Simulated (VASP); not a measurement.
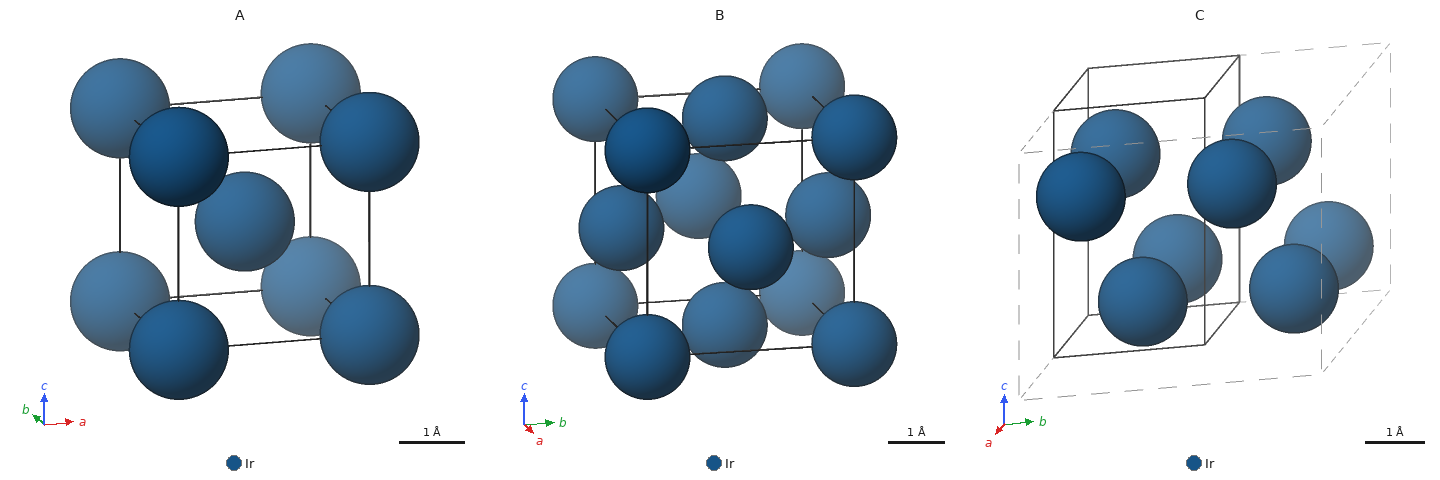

Three structures of Ir, each relaxed (cell and atoms) at zero pressure; conventional cells in solid outline, small ones repeated, each panel with its own scale. Alike in all runs: VASP 6.6.1; functional PBEsol; VASP's PAW PBE potentials, release 64 (Ir); cutoff 300 eV; occupations gaussian, width 0.1 eV; no spin polarisation; no spin-orbit coupling.

**Give the type and space group of each panel.**

A: body-centred cubic (W type), Im-3m; B: face-centred cubic (Cu type), Fm-3m; C: hexagonal close-packed (Mg type), P6₃/mmc.

**Rank them by energy, lowest first.**

B, then C (+78 meV/atom) and A (+682 meV/atom), static energies at zero smearing.

**Collect the results in a table.**

| panel | space group | E − E(lowest) (meV/atom) | volume (Å³/atom) |
| --- | --- | --- | --- |
| B | Fm-3m | 0 | 14.1 |
| C | P6₃/mmc | 78 | 14.1 |
| A | Im-3m | 682 | 14.6 |

The starts are database entries or structure types tried for this composition, and the most stable form need not be among them.

Caveat: spin-orbit coupling is left out, which matters for Ir, if less for volumes and forces than for levels.

Run times: 3 timed runs behind this (PBEsol cell relaxation) took 12 to 73 s of wall time each, on one MPI rank of AMD EPYC 7R13 (Zen 3) or Intel Xeon Platinum 8488C (Sapphire Rapids). Launch command: `mpirun -np 1 vasp_std > vasp.out`. The hosts were shared with other jobs.
